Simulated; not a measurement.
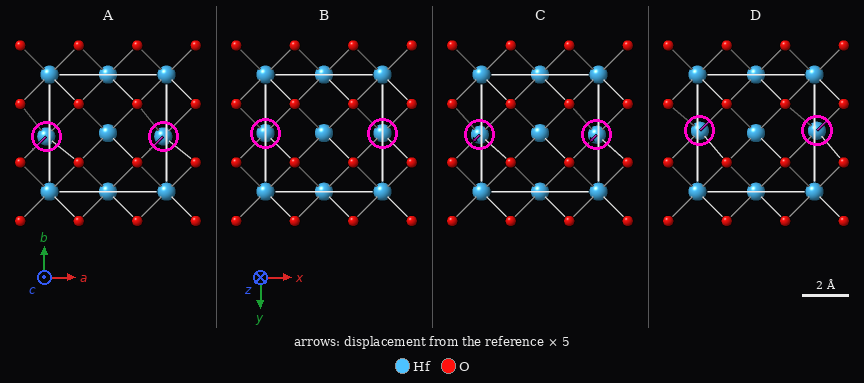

A scan of solid HfO$_{2}$ (Fm-3m): a Hf atom (one in each cell of 12 atoms) is moved along Cartesian [1 -1 0], all else fixed. Style: ball-and-stick. Shown: the cell of the calculation, along the c axis. The ringed atoms are those of the scanned coordinate. Purple arrows: displacements from the reference.

All numbers below come from an electronic-structure code, DFT PBE, scalar-relativistic, plane waves, PAW. (plane-wave cutoff 420 eV; k-point mesh 6 × 6 × 6; occupations gaussian; smearing width 0.05 eV; no spin polarisation). Energies (free energies at the smearing named) are counted from the cell as listed in its source, which wasn't relaxed.

**Rank the frames from lowest to highest energy.**

Lowest first: B (the displacement 0.00 Å, 0.0 meV/cell), C (the displacement −0.10 Å, 68.0 meV/cell), D (the displacement 0.15 Å, 156.5 meV/cell), A (the displacement −0.20 Å, 286.7 meV/cell). Over the whole scan: of the computed points the lowest is at the displacement 0.00 Å, 0.0 meV/cell. At the ends of the scan the energy is 286.7 meV/cell (−0.20 Å) and 286.7 meV/cell (0.20 Å). A fit over the points gives a curvature at zero of about 13 eV/Å². The well is symmetric. At the highest point the shortest interatomic distance is 2.06 Å, against 2.21 Å in the reference. The distortion takes the space group from Fm-3m to Amm2.

Time and hardware: 9 of the runs behind this (PBE single point; inputs of 12 atoms) took 9.4 to 41 s of wall time each (median 41 s), on 2 threads of Arm Neoverse V1. Launch command: `dft run input.yaml --threads 2 --pin off --max-ram 5120MiB --backend cpu --events-out ev --progress --plain --runs-dir out`. The hosts were shared with other jobs. The program was a development build.
